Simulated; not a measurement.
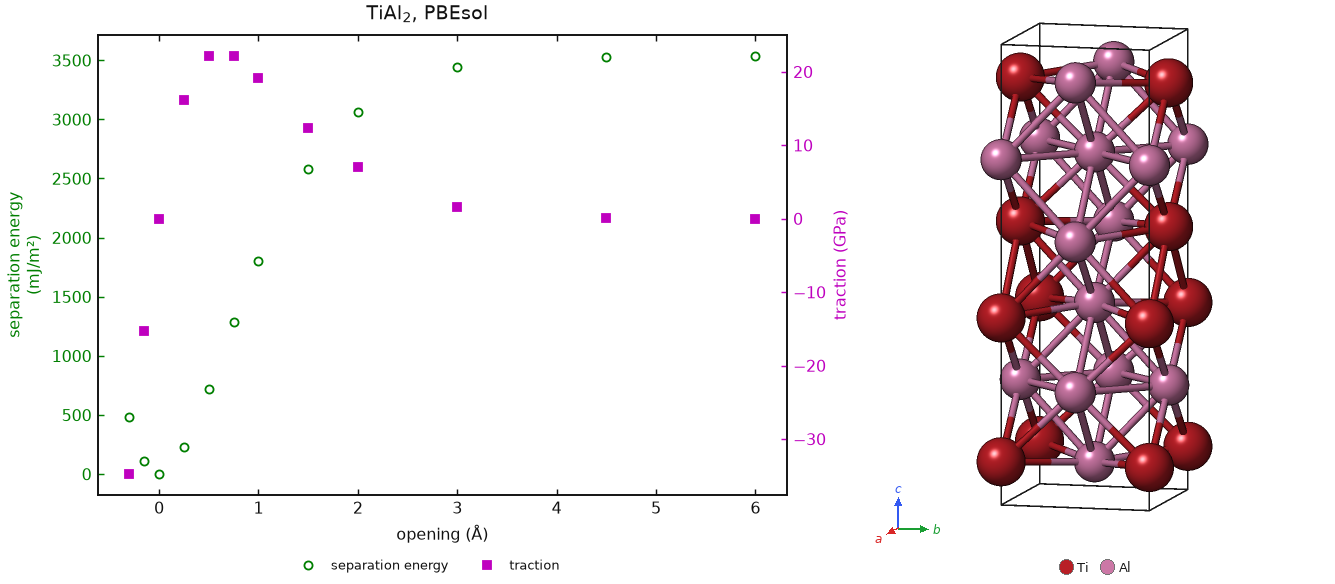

**Figure.** Separation energy and traction against opening for TiAl₂, space group Cmmm (No. 65). The cell is drawn beside the plot.

The energy levels off at about 3540 mJ/m², the work of separating the two rigid halves, or 1770 mJ/m² for each new face on average. The energy rises on both sides of the starting structure, which is therefore the lowest of these points. The separation energy is 481.2 mJ/m² at opening −0.30 Å and 3536.7 mJ/m² at 6.00 Å; the lowest computed point is at opening 0.00 Å (0.0 mJ/m²). The traction goes from −34.77 GPa at opening −0.30 Å to 0.01 GPa at 6.00 Å, not monotonically, with a high of 22.15 GPa at 0.50 Å. The greatest sampled traction is 22.1 GPa.

Calculation: rigid opening of a crystal across a plane by lengthening cell vector c along the normal, one cut a cell, unrelaxed, by plane-wave density functional theory with PAW datasets, free energies less that of the undisturbed cell; scalar-relativistic. Level: PBEsol, no spin polarisation.

wave cutoff 420 eV; k mesh 12×12×4; occupations Gaussian; smearing width 0.15 eV; k shift (0, 0, 0) (mesh steps); start relaxed; height of the cut 0 (fraction of cell vector c).

Starting cell:
```
CELL_PARAMETERS angstrom
-3.90067 0.00000 0.00000
0.00000 0.00000 -3.97242
0.00000 -12.05255 0.00000
ATOMIC_POSITIONS crystal
Ti 0.00000 0.00000 0.40622
Ti 0.50000 0.00000 0.90622
Ti 0.00000 0.00000 0.09378
Ti 0.50000 0.00000 0.59378
Al 0.00000 0.00000 0.75000
Al 0.50000 0.00000 0.25000
Al 0.00000 0.50000 0.57710
Al 0.50000 0.50000 0.07710
Al 0.00000 0.50000 0.92290
Al 0.50000 0.50000 0.42290
Al 0.00000 0.50000 0.25000
Al 0.50000 0.50000 0.75000
```

Cost: 12 of the runs behind this (PBEsol single point; inputs of 12 atoms) took 32 to 81 s of wall time each (median 39 s), on 2 threads of Arm Neoverse V2. Launch command: `dft run input.yaml --threads 2 --pin off --max-ram 5120MiB --backend cpu --events-out ev --progress --plain --runs-dir out`. The hosts were shared, so the times are rough. The program was a development build.
